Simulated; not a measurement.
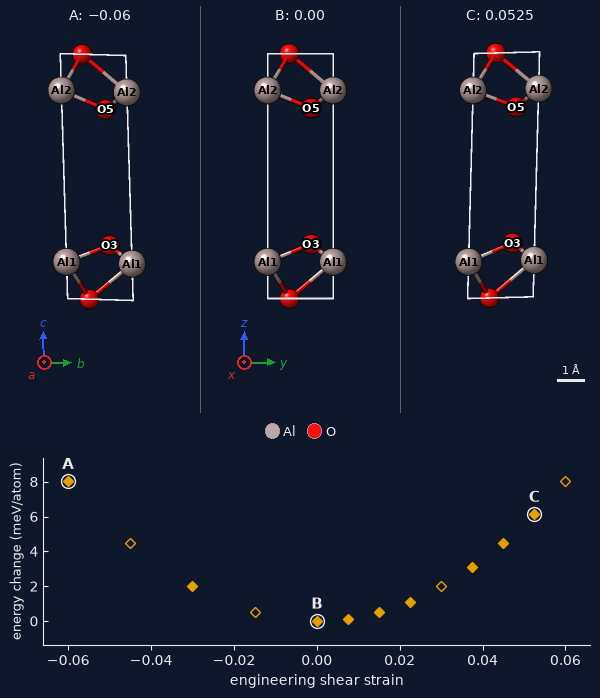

A scan of solid Al₂O₃ (P-6m2): the cell is strained in shear in the yz plane, with the atoms kept at their fractional coordinates. x, y and z are the Cartesian axes of the input. The lettered frames are marked on the plot. Hollow markers are points alike by symmetry, not computed again. The picture is a ball-and-stick view of the cell of the calculation, repeated 1 × 1 × 1 with one cell outlined, seen along the a axis.

Level of theory: DFT PBE+D3(BJ), scalar-relativistic, plane waves, PAW. Settings: plane-wave cutoff 420 eV; k-point mesh 12 × 12 × 4; occupations gaussian; smearing width 0.05 eV; no spin polarisation. Energies (free energies at the smearing named) are counted from the cell as listed in its source, which wasn't relaxed.

### Read off the main features of the energy profile.

The lowest computed point lies at the strain 0.00 (0.0 meV/atom). The unrelaxed reference is under a pressure of −1.7 GPa. The distortion takes the space group from P-6m2 to Cm. At the strain −0.06 the cell of the drawing goes b 2.884 → 2.885 Å, c 9.337 → 9.341 Å, α 90.0° → 93.0°.

Time and hardware: 9 of the runs behind this (PBE+D3(BJ) single point; inputs of 5 atoms) needed 17 to 44 s of wall time each (median 28 s), on one thread of Intel Xeon at 2.5 GHz (Skylake/Cascade Lake). The hosts were shared with other jobs. The program was a development build.
